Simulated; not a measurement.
# K2HgO2: Wannier functions and tight-binding models

Where do the localised orbitals of K2HgO2 sit, how far are they spread, and how do the settings change that? Plan: PBE, anion s p, 6×6×6; PBE, anion s p, 4×4×4; PBE, anion s p, 8×8×8; PBE, anion p, 6×6×6; PBE, metal d and anion p, 6×6×6; PBE, metal d, 6×6×6; r2SCAN, anion s p, 6×6×6; r2SCAN, metal d, 6×6×6 (level, trial orbitals, Wannier mesh).

Program: an electronic-structure code. Level of theory: plane waves, PAW. These are calculated values, not measurements.

5 further runs of the same task are left out: 5 that didn't finish.

### Step 1. Starting point

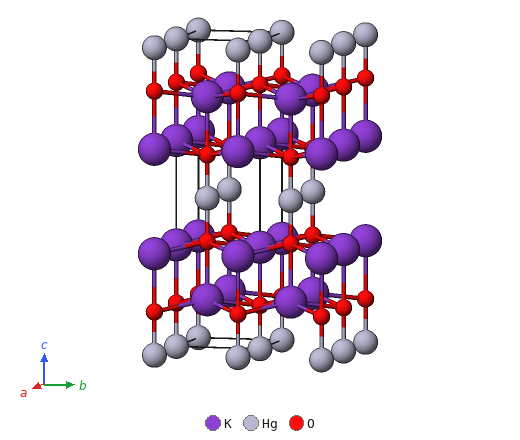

The starting structure, seen slightly off an axis (potassium purple, mercury light grey, oxygen red). 2×2×1 cells are drawn. Atoms on the faces are drawn again on the opposite ones. The cell drawn here is the conventional one.

As a file:

```xyz
5
Lattice="-1.9497 1.9497 6.9775 1.9497 -1.9497 6.9775 1.9497 1.9497 -6.9775" Properties=species:S:1:pos:R:3 pbc="T T T"
K     0.0000    0.0000    4.6072
K     0.0000    0.0000    9.3478
Hg    0.0000    0.0000    0.0000
O     0.0000    0.0000    1.9683
O     0.0000    0.0000   11.9867
```

Cell and atoms come from an earlier r2SCAN relaxation. No run includes spin-orbit coupling, which matters for Hg.

### Step 2. PBE, anion s p, 6×6×6

File input.yaml:

```yaml
crystal:
  lattice:
    - [-1.9496696053, 1.9496696053, 6.9774981144]
    - [1.9496696053, -1.9496696053, 6.9774981144]
    - [1.9496696053, 1.9496696053, -6.9774981144]
  atoms:
    - { symbol: K, position: [0.3301491368, 0.3301491368, 0.0] }
    - { symbol: K, position: [0.6698508632, 0.6698508632, 0.0] }
    - { symbol: Hg, position: [0.0, 0.0, 0.0] }
    - { symbol: O, position: [0.1410442179, 0.1410442179, 0.0] }
    - { symbol: O, position: [0.8589557821, 0.8589557821, 0.0] }
kpoints:
  mp_grid: { grid: [8, 8, 8] }
  band_path:
    path:
      - [[0.0, 0.0, 0.0], [1.111730754639e-17, -1.111730754639e-17, 0.5], [0.25, 0.25, 0.25], [1.209865007884e-17, 0.5, -1.209865007884e-17], [0.0, 0.0, 0.0], [0.5, 0.5, -0.5], [0.2695192261371, 0.7304807738629, -0.2695192261371]]
      - [[-0.2695192261371, 0.2695192261371, 0.2695192261371], [0.0, 0.0, 0.0]]
      - [[1.111730754639e-17, -1.111730754639e-17, 0.5], [-0.03903845227419, 0.03903845227419, 0.5]]
      - [[0.5, 0.5, -0.03903845227419], [0.5, 0.5, -0.5]]
    npoints: 10
hamiltonian:
  xc: pbe
scf:
  occupations: { method: fixed }
  n_extra_bands: 6
output:
  forces: false
  stress: false
  eigenvalues: true
  wannier:
    kmesh: [6, 6, 6]
    projections: [{ species: O, l: s, shell: 2 }, { species: O, l: p, shell: 2 }]
    minimise: true
    write_hr: true
    conv_tol: 1.0e-08
    max_iter: 3000
```

On the command line:

```bash
dft run input.yaml --threads 2 --pin off --max-ram 20275MiB --backend cpu --events-out ev --progress --plain --runs-dir out
```

Output, shortened:

```text
[...]
scf.n_extra_bands = 6 over 25 filled bands (N_el = 50.0): the run solves 31 bands
[...]
Pseudopotentials: kind: paw
Pseudopotential: K, paw, valence charge 9, recommended cutoff 420 eV (normal), K.paw
Pseudopotential: Hg, paw, valence charge 20, recommended cutoff 420 eV (normal), Hg.paw
Pseudopotential: O, paw, valence charge 6, recommended cutoff 420 eV (normal), O.paw
Functional definition: PBE
[...]
Crystal: 5 atoms, lattice volume = 106.092 Å³
Basis set: ecut = 420 eV, 2099 PW (Γ), FFT grids on a1+a3, a2+a3, a3
Bands: 31, of which v1, the nominal top of the filled ones, is band 25 counted from 1 (24 counted from 0)
Symmetry: 16 space group operations
[...]
NSCF: frozen V_eff on 94 k-points
NSCF: frozen V_eff on 34 k-points
the Wannier pass solved 34 of the 216 points of its mesh, and has the states at the others by symmetry: states obtained by the crystal's operations at points that were solved too leave a residual of 4.31e-13 eV (read by the count's bands and the next), within 8.33e-6 eV
SCF converged after 6 iterations
Free energy (F): -18024.349676 eV
[...]
E sigma→0 (E₀):  -18024.349676 eV
Fermi energy:    5.797380 eV
[...]
--- Band table (eV; the first three rows and the last of 59) ---
[...]
Wannier search: line search 1 of at most 3000: gauge-dependent spread (as the search counts it) 1.1592627 Å², largest recent change 2.0e-1 Å² and fall left 1.6e-4 Å² against conv_tol 1.0e-8 Å², 0 stops escaped
```

Wall time 9 s (2 threads of AMD EPYC 7R13 (Zen 3), shared host); peak memory 0.72 GiB.

wannier.win names the bands that the functions span: 7-8, 20-25 (counted from 1; 25 are filled).

The head of wannier.spreads.toml:

```toml
omega_i_ang2 = 10.952417099311447
omega_d_ang2 = 0.0035501775621540666
omega_od_ang2 = 0.6984365010417847
omega_total_ang2 = 11.654403777915386
least_projectability = 0.4683524359640691
b_vectors_match_mmn = true
n_iter = 33
converged = true
rejected_fitted_steps = 0
```

The functions (centres in Å, on-site energies from the top of the filled bands):

```
n       x       y       z  spread (Å²)  on-site (eV)  nearest atoms  distance (Å)
1  -0.267  -0.134   1.861        1.166        -5.660             O4          0.32
2   0.252  -0.161  12.094        1.165        -5.672             O5          0.32
3   0.000   0.000   1.131        2.329        -3.558             O4          0.84
4   0.251  -0.162   1.861        1.165        -5.673             O4          0.32
5   0.016   0.298   1.860        1.167        -5.613             O4          0.32
6   0.000   0.000  12.824        2.329        -3.558             O5          0.84
7  -0.266  -0.136  12.094        1.166        -5.661             O5          0.32
8   0.014   0.298  12.095        1.167        -5.613             O5          0.32
```

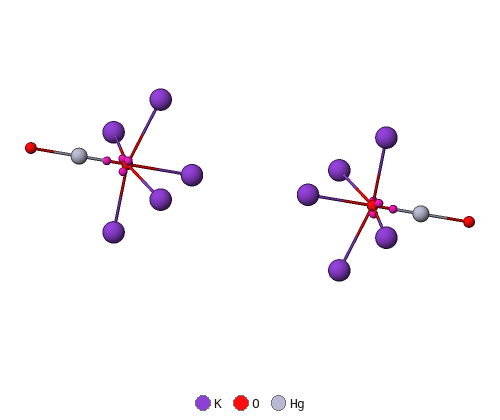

The centres of one cell as small magenta balls, with the atoms within 3.1 Å of them; no cell is drawn.

The largest hoppings ⟨m, 0|H|n, R⟩, one of each Hermitian pair (signs follow the phases of the functions):

```
m  n      R  distance (Å)  t (eV)
2  7  0 0 0          0.52   4.862
1  4  0 0 0          0.52  -4.862
4  5  0 0 0          0.52  -4.838
2  8  0 0 0          0.52  -4.838
7  8  0 0 0          0.52   4.832
1  5  0 0 0          0.52  -4.832
3  4  0 0 0          0.79   1.921
2  6  0 0 0          0.79  -1.921
```

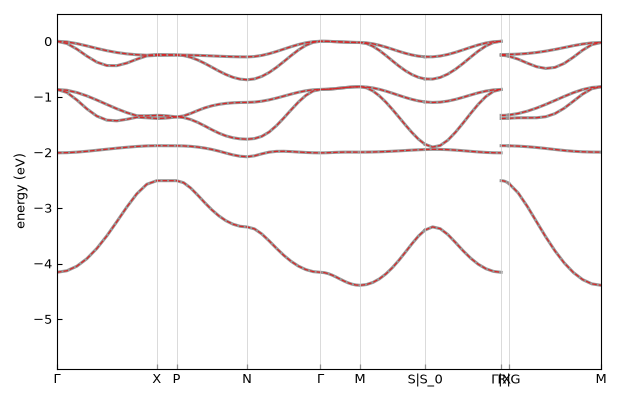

Computed bands near the gap (grey) and the bands interpolated from the model (red, dashed), from the top of the filled bands. Only the window of the computed bands is shown.

Along the path each interpolated band stays within 0.00, 0.00, 0.00, 0.00, 0.00, 0.00, 0.00, 0.00 eV of the nearest computed level, from the lowest band up.

### Step 3. PBE, anion s p, 4×4×4

input.yaml, as its differences from that of step 2:

```diff
@@ -30,3 +30,3 @@
   wannier:
-    kmesh: [6, 6, 6]
+    kmesh: [4, 4, 4]
     projections: [{ species: O, l: s, shell: 2 }, { species: O, l: p, shell: 2 }]
@@ -36 +36,5 @@
     max_iter: 3000
+  write_density: true
+  write_potential: true
+  elf: true
+  volumetric_format: npy
```

On the command line:

```bash
dft run input.yaml --threads 2 --pin off --max-ram 20275MiB --backend cpu --events-out ev --progress --plain --runs-dir out
```

Output, shortened:

```text
[...]
scf.n_extra_bands = 6 over 25 filled bands (N_el = 50.0): the run solves 31 bands
[...]
[... 5 set-up lines as earlier in the session ...]
[...]
SCF converged after 6 iterations
Free energy (F): -18024.349665 eV
[...]
E sigma→0 (E₀):  -18024.349665 eV
Fermi energy:    5.797392 eV
[...]
--- Band table (eV; the first three rows and the last of 59) ---
[...]
Wannier search: line search 1 of at most 3000: gauge-dependent spread (as the search counts it) 1.1742936 Å², largest recent change 1.9e-1 Å² and fall left 3.6e-4 Å² against conv_tol 1.0e-8 Å², 0 stops escaped
```

Run time: 7.7 s. Hardware: 2 threads of AMD EPYC 7R13 (Zen 3), shared host; peak memory 0.7 GiB.

wannier.win names the bands that the functions span: 7-8, 20-25 (counted from 1; 25 are filled).

The head of wannier.spreads.toml:

```toml
omega_i_ang2 = 10.560627966889285
omega_d_ang2 = 0.003670720330229182
omega_od_ang2 = 0.7208305224717165
omega_total_ang2 = 11.285129209691231
least_projectability = 0.4707735862700982
b_vectors_match_mmn = true
n_iter = 38
converged = true
rejected_fitted_steps = 0
```

The functions (centres in Å, on-site energies from the top of the filled bands):

```
n       x       y       z  spread (Å²)  on-site (eV)  nearest atoms  distance (Å)
1  -0.192  -0.235   1.864        1.131        -5.718             O4          0.32
2  -0.161   0.257  12.091        1.132        -5.696             O5          0.32
3   0.000   0.000   1.135        2.243        -3.563             O4          0.83
4  -0.105   0.285   1.864        1.133        -5.637             O4          0.32
5   0.300  -0.048   1.863        1.135        -5.586             O4          0.32
6   0.000   0.000  12.820        2.243        -3.563             O5          0.83
7   0.303   0.013  12.092        1.135        -5.571             O5          0.32
8  -0.138  -0.270  12.091        1.132        -5.674             O5          0.32
```

Along the path each interpolated band stays within 0.00, 0.00, 0.03, 0.00, 0.03, 0.01, 0.01, 0.01 eV of the nearest computed level, from the lowest band up.

### Step 4. PBE, anion s p, 8×8×8

input.yaml, as its differences from that of step 3:

```diff
@@ -30,3 +30,3 @@
   wannier:
-    kmesh: [4, 4, 4]
+    kmesh: [8, 8, 8]
     projections: [{ species: O, l: s, shell: 2 }, { species: O, l: p, shell: 2 }]
@@ -36,5 +36 @@
     max_iter: 3000
-  write_density: true
-  write_potential: true
-  elf: true
-  volumetric_format: npy
```

On the command line:

```bash
dft run input.yaml --threads 2 --pin off --max-ram 20275MiB --backend cpu --events-out ev --progress --plain --runs-dir out
```

Output, shortened:

```text
[...]
scf.n_extra_bands = 6 over 25 filled bands (N_el = 50.0): the run solves 31 bands
[...]
[... 5 set-up lines as earlier in the session ...]
[...]
SCF converged after 6 iterations
Free energy (F): -18024.349676 eV
[...]
E sigma→0 (E₀):  -18024.349676 eV
Fermi energy:    5.797380 eV
[...]
--- Band table (eV; the first three rows and the last of 59) ---
[...]
Wannier search: line search 1 of at most 3000: gauge-dependent spread (as the search counts it) 1.1532397 Å², largest recent change 2.0e-1 Å² and fall left 9.1e-5 Å² against conv_tol 1.0e-8 Å², 0 stops escaped
```

Wall time 12 s (2 threads of AMD EPYC 7R13 (Zen 3), shared host); peak memory 1 GiB.

wannier.win names the bands that the functions span: 7-8, 20-25 (counted from 1; 25 are filled).

The head of wannier.spreads.toml:

```toml
omega_i_ang2 = 11.096600898058114
omega_d_ang2 = 0.003590821927150751
omega_od_ang2 = 0.6897638655397832
omega_total_ang2 = 11.789955585525048
least_projectability = 0.46933935396780546
b_vectors_match_mmn = true
n_iter = 28
converged = true
rejected_fitted_steps = 0
```

The functions (centres in Å, on-site energies from the top of the filled bands):

```
n       x       y       z  spread (Å²)  on-site (eV)  nearest atoms  distance (Å)
1  -0.251  -0.158   1.860        1.178        -5.662             O4          0.32
2   0.264  -0.136  12.095        1.178        -5.656             O5          0.32
3   0.000   0.000   1.129        2.360        -3.556             O4          0.84
4   0.263  -0.138   1.860        1.178        -5.657             O4          0.32
5  -0.012   0.297   1.859        1.179        -5.629             O4          0.32
6   0.000   0.000  12.826        2.360        -3.556             O5          0.84
7  -0.251  -0.159  12.095        1.178        -5.663             O5          0.32
8  -0.013   0.297  12.096        1.179        -5.629             O5          0.32
```

Along the path each interpolated band stays within 0.00, 0.00, 0.00, 0.00, 0.00, 0.00, 0.00, 0.00 eV of the nearest computed level, from the lowest band up.

(Continued in part 2 of 3.)
